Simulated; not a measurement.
System: BN (space group Fmm2).

How it was computed, with an electronic-structure code: all-electron LAPW DFT, no spin polarisation; energies at scaled volumes of the given cell, shape and fractions fixed, counted from the fit's minimum, third-order Birch-Murnaghan fit. All runs: no spin polarisation.

k mesh 13×13×13; occupations Fermi–Dirac; smearing width 0.05 eV; potentials all electron LAPW, scalar relativistic.

What does the calculation give for the pressure against volume, with one curve for each functional? The cases: PBEsol; LDA; r2SCAN.

The fitted equilibrium volumes, smallest first, are LDA 9.310, r2SCAN 9.455, PBEsol 9.499 Å³/atom. The fitted bulk moduli, smallest first, are PBEsol 230.0, r2SCAN 236.7, LDA 239.4 GPa. For PBEsol, the pressure falls from 16.56 GPa at volume 8.91 Å³/atom to −11.63 GPa at 10.04 Å³/atom, and changes sign near 9.50 Å³/atom. For LDA, the pressure falls from 11.45 GPa at volume 8.91 Å³/atom to −15.87 GPa at 10.04 Å³/atom, and changes sign near 9.31 Å³/atom.

PBEsol:
```csv
volume (Å³/atom),pressure (GPa)
8.91,16.56
9.10,10.73
9.29,5.40
9.48,0.55
9.67,-3.89
9.86,-7.94
10.04,-11.63
```

LDA:
```csv
volume (Å³/atom),pressure (GPa)
8.91,11.45
9.10,5.78
9.29,0.61
9.48,-4.10
9.67,-8.39
9.86,-12.30
10.04,-15.87
```

r2SCAN:
```csv
volume (Å³/atom),pressure (GPa)
8.91,15.70
9.10,9.79
9.29,4.40
9.48,-0.52
9.67,-5.01
9.86,-9.10
10.04,-12.85
```

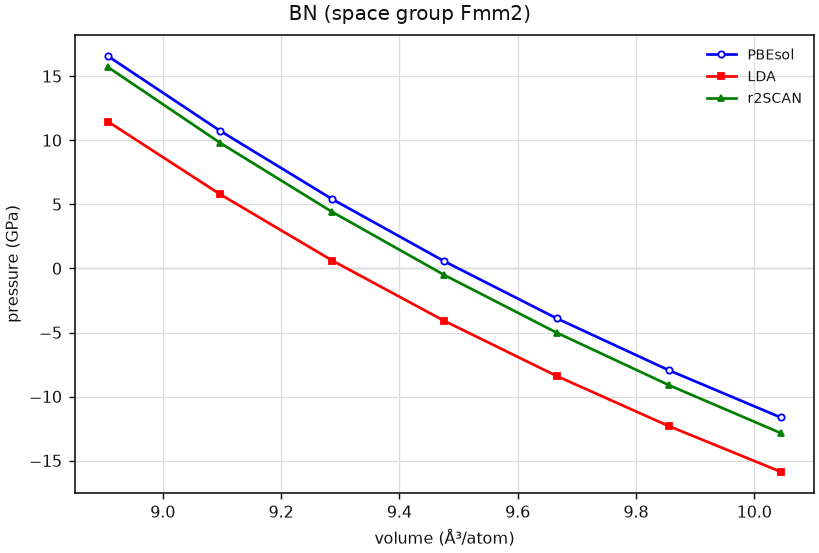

Limits of the calculation: shape and atomic fractions are frozen while scaling, which makes layered, chain and framework solids too stiff.

Wall-clock times with 2 atoms in the input: PBEsol equation of state, 6.7 min; LDA equation of state, 6.8 min; r2SCAN equation of state, 7.1 min. They ran on one thread of Intel Xeon at 2.7 GHz. This isn't a like-for-like benchmark. The hosts were shared, so the times are rough. The program was a development build.
